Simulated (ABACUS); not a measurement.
## A series of single points on Sn$_{2}$Ir

System: Sn$_{2}$Ir (Fm-3m, 3 atoms in the cell).
Method: Kohn-Sham DFT of a periodic cell, PBE, PseudoDojo NC SR 0.4.1 PBE standard, no spin polarisation (ABACUS 3.10.1).

The 7 runs differ only in the geometry, by an even scaling of the cell at fixed fractional positions. The structure derives from an entry of the Crystallography Open Database.

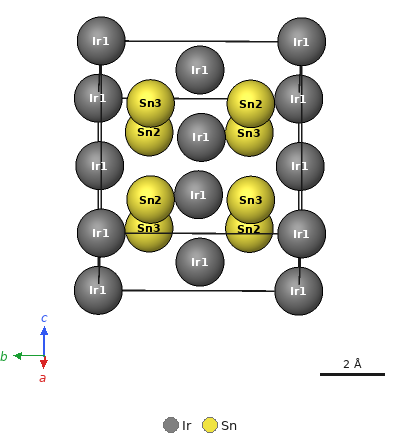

Figure 1. The structure of run 4 (spheres-only view of the cell 4 times as large as that of the calculation, set on its symmetry axes, seen at an oblique angle; atoms are numbered from 1 in the order of the input).

### Input of run 4
```
INPUT_PARAMETERS
suffix              Sn2Ir
calculation         scf
basis_type          pw
pseudo_dir          ./
symmetry            1
dft_functional      pbe
ecutwfc             73
pseudo_rcut         10
nspin               1
nbands              28
ks_solver           dav
smearing_method     fd
smearing_sigma      0.00367493
scf_thr             1e-08
scf_nmax            100
mixing_type         broyden
mixing_beta         0.7
cal_force           1
cal_stress          1
kpar                4
```

### File STRU of run 4
```
ATOMIC_SPECIES
Ir 192.2170 Ir.upf
Sn 118.7100 Sn.upf

LATTICE_CONSTANT
1.8897261246

LATTICE_VECTORS
0.0000000000 3.1690000000 3.1690000000
3.1690000000 0.0000000000 3.1690000000
3.1690000000 3.1690000000 0.0000000000

ATOMIC_POSITIONS
Direct

Ir
0.0
1
0.0000000000 0.0000000000 0.0000000000 1 1 1

Sn
0.0
2
0.7500000000 0.7500000000 0.7500000000 1 1 1
0.2500000000 0.2500000000 0.2500000000 1 1 1
```

### File KPT of run 4
```
K_POINTS
0
Gamma
7 7 7 0 0 0
```

Command:
```bash
OMP_NUM_THREADS=1 mpirun -np 4 abacus > log
```

Run 3 differs from it as follows:
```diff
-0.0000000000 3.1690000000 3.1690000000
-3.1690000000 0.0000000000 3.1690000000
-3.1690000000 3.1690000000 0.0000000000
+0.0000000000 3.1477309028 3.1477309028
+3.1477309028 0.0000000000 3.1477309028
+3.1477309028 3.1477309028 0.0000000000
```

### Results, with one run withheld

```tsv
run	volume per atom (Å³)	free energy per atom, from the lowest run given (meV)	pressure (GPa)
1	19.944	100.37	16.08
2	20.368	63.04	12.16
3	20.792	?	?
4	21.217	16.54	5.67
5	21.641	5.04	3.05
6	22.065	0.00	0.78
7	22.490	0.59	−1.21
```

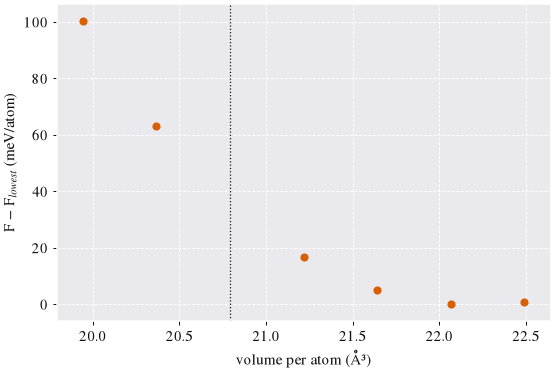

Figure 2. Free energy per atom of the runs given; the dotted line marks run 3.

What should run 3 give?

A cubic polynomial in V^(−2/3) (the Birch–Murnaghan form), fitted to the 6 runs given, misses them by under 0.01 meV per atom. With x = V^(−2/3) − 0.13032 Å⁻², it reads F = 15.184 + 8290.2 x + 1.141e+06 x² + 1.0064e+07 x³ (meV per atom). At run 3 it gives 35.53 meV per atom, and the run itself gives 35.50. The slope of the fit gives a pressure −dF/dV of 8.70 GPa there, and the run prints 8.69 GPa. The fit has its minimum at 22.228 Å³ per atom, where V d²F/dV² gives 105 GPa: the bulk modulus at this level, since symmetry fixes the shape and the positions.

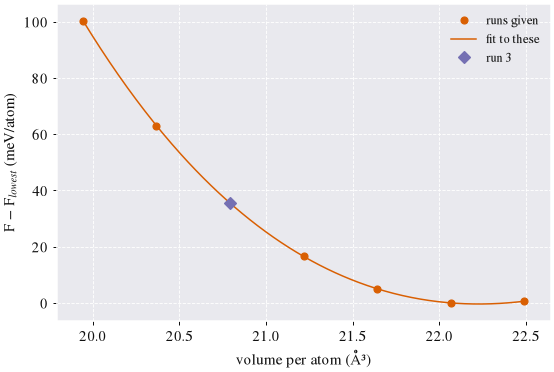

Figure 3. The fit and the withheld run.

### Some lines of the output (run 3)
```
[...]
                             Volume (A^3) = 62.3767
 E_Fermi        1.1123599143         15.1344330608
 E_Fermi        1.1890326235         16.1776187869
 E_Fermi        1.1348562238         15.4405110545
 E_Fermi        1.1402894116         15.5144333673
 E_Fermi        1.1404183063         15.5161870687
 E_Fermi        1.1404523881         15.5166507756
 E_Fermi        1.1404873294         15.5171261762
 E_KS(sigma->0) -545.5985802468      -7423.2495120666
 E_Fermi        1.1405007151         15.5173082979
 final etot is -7423.2526885 eV
 EFERMI = 15.517308298 eV
 TOTAL-PRESSURE: 86.947412 KBAR
 !FINAL_ETOT_IS -7423.2526884931467066 eV
```

Notes: Spin–orbit coupling is left out, which matters for Ir.

Run times: 7 timed runs behind this (PBE equation of state; inputs of 3 atoms) needed 6.1 to 6.9 s of wall time each (median 6.8 s), on 4 MPI ranks of AMD EPYC 9R45 (Zen 5). The hosts were shared with other jobs, which can slow a run.
